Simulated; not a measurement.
System: Ta₂N, space group P-3m1 (No. 164).

Structure:
```
CELL_PARAMETERS angstrom
3.07862 0.00000 0.00000
-1.53931 2.66616 0.00000
0.00000 0.00000 4.82326
ATOMIC_POSITIONS crystal
Ta 0.66667 0.33333 0.74626
Ta 0.33333 0.66667 0.25374
N 0.00000 0.00000 0.00000
```

Calculation: homogeneous strain of a crystal along one Voigt pattern with engineering shear, fractional coordinates fixed, by plane-wave density functional theory with PAW datasets, free energies less that of the undisturbed cell, pressure positive in compression; scalar-relativistic. Level: PBEsol, no spin polarisation.

```tsv
setting	value
wave cutoff	420 eV
k mesh	18×18×10
occupations	Gaussian
smearing width	0.15 eV
k shift	(0, 0, 0) (mesh steps)
start	relaxed
strain pattern	(0, 0, 0, 1, 0, 0) (xx yy zz yz xz xy with engineering shear)
```

Predict the energy change, tensile stress summed over the strain pattern and pressure against strain. The strain takes the values −0.04, −0.02, 0.00, 0.01, 0.03, 0.04.

The energy rises on both sides of the starting structure, which is therefore the lowest of these points. The energy change is 11.27 meV/atom at strain −0.04 and 10.59 meV/atom at 0.04; the lowest computed point is at strain 0.00 (0.00 meV/atom), and no other minimum shows among the points. The tensile stress summed over the strain pattern rises from −6.9 GPa at strain −0.04 to 6.4 GPa at 0.04, and changes sign near 0.00. The pressure goes from 0.523 GPa at strain −0.04 to 0.507 GPa at 0.04, not monotonically, with a low of 0.009 GPa at 0.00.

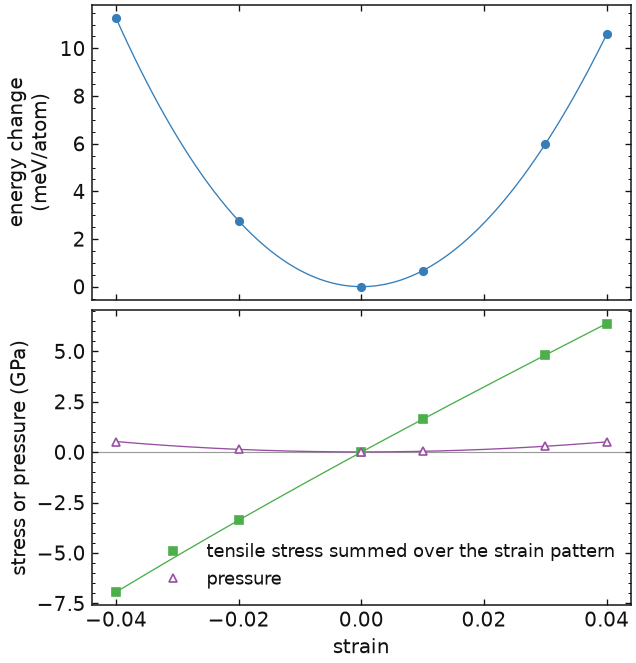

Limits of the calculation: no spin polarisation, a magnetic state may lie lower.

Run times: 6 of the runs behind this (PBEsol single point; inputs of 3 atoms) took 3.1 to 41 s of wall time each (median 38 s), on 1 to 2 threads of Intel Xeon 6975P-C (Granite Rapids) or Intel Xeon Platinum 8259CL (Skylake/Cascade Lake). Launch command of the longest: `dft run input.yaml --threads 1 --pin off --max-ram 2560MiB --backend cpu --events-out ev --progress --plain --runs-dir out`. The hosts were shared, and the program was a development build.
